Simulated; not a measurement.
```
CELL_PARAMETERS angstrom
-4.21633 -4.21633 4.21633
4.21633 -4.21633 -4.21633
4.21633 4.21633 4.21633
ATOMIC_POSITIONS crystal
Ti 0.25000 0.50000 0.25000
Ni 0.99710 0.50000 0.50290
Ni 0.50290 0.24710 0.25000
Ni 0.25000 0.24710 0.50290
Ni 0.99710 0.24710 0.74421
Ni 0.75000 0.50000 0.75000
Ni 0.50290 0.50000 0.99710
Ni 0.99710 0.75290 0.25000
Ni 0.75000 0.00000 0.25000
Ni 0.50290 0.00579 0.50290
Ni 0.25000 0.00000 0.75000
Ni 0.99710 0.99421 0.99710
Ni 0.74421 0.24710 0.99710
Ni 0.75579 0.75290 0.50290
Ni 0.50290 0.75290 0.75579
Ni 0.25000 0.75290 0.99710
O 0.25000 0.73826 0.48826
O 0.00000 0.75000 0.75000
O 0.48826 0.50000 0.48826
O 0.25000 0.50000 0.75000
O 0.01174 0.50000 0.01174
O 0.75000 0.75000 0.00000
O 0.48826 0.73826 0.25000
O 0.00000 0.00000 0.50000
O 0.75000 0.25000 0.50000
O 0.50000 0.25000 0.75000
O 0.25000 0.26174 0.01174
O 0.01174 0.26174 0.25000
O 0.75000 0.50000 0.25000
O 0.75000 0.00000 0.75000
O 0.50000 0.00000 0.00000
O 0.25000 0.00000 0.25000
```

The SCF solution may not be the lowest one; the program warned that another magnetic order may lie lower; spin-polarised.

Method: DFT PBE, scalar-relativistic, plane waves, PAW.

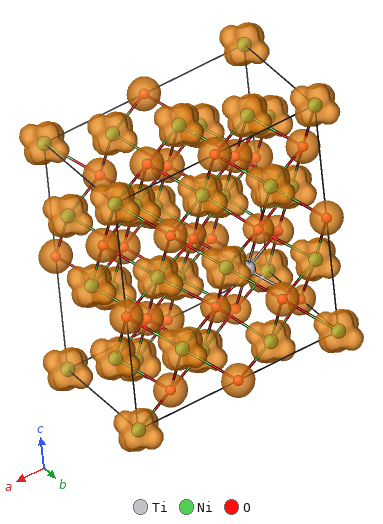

TiNi15O16 (cell with a defect). Isosurface of the spin density at +0.15 e/Å³ (orange), seen at an oblique angle. Sticks mark near contacts.

Core electrons are frozen (PAW), and the valence fields are smoothed inside the atomic spheres.

Where is the spin, and how is it ordered?

The spin density sits on Ni: +1.5 μB (×15) in one cell of 32 atoms, with smaller moments on other sites: Ti (up to +0.09 μB) and O (up to +0.33 μB): parallel moments (a ferromagnetic arrangement) in this solution. The cell of the calculation (32 atoms) carries 27.9 μB of net spin moment.

The PBE relaxation behind this (32 atoms in its input) took 5.2 min of wall time on 4 threads of Intel Xeon Platinum 8259CL (Skylake/Cascade Lake), with a peak memory of 2.5 GiB. Command: `dft run input.yaml --threads 4 --pin off --max-ram 10240MiB --backend cpu --events-out ev --progress --plain --runs-dir out`. The host was shared, and the program was a development build.
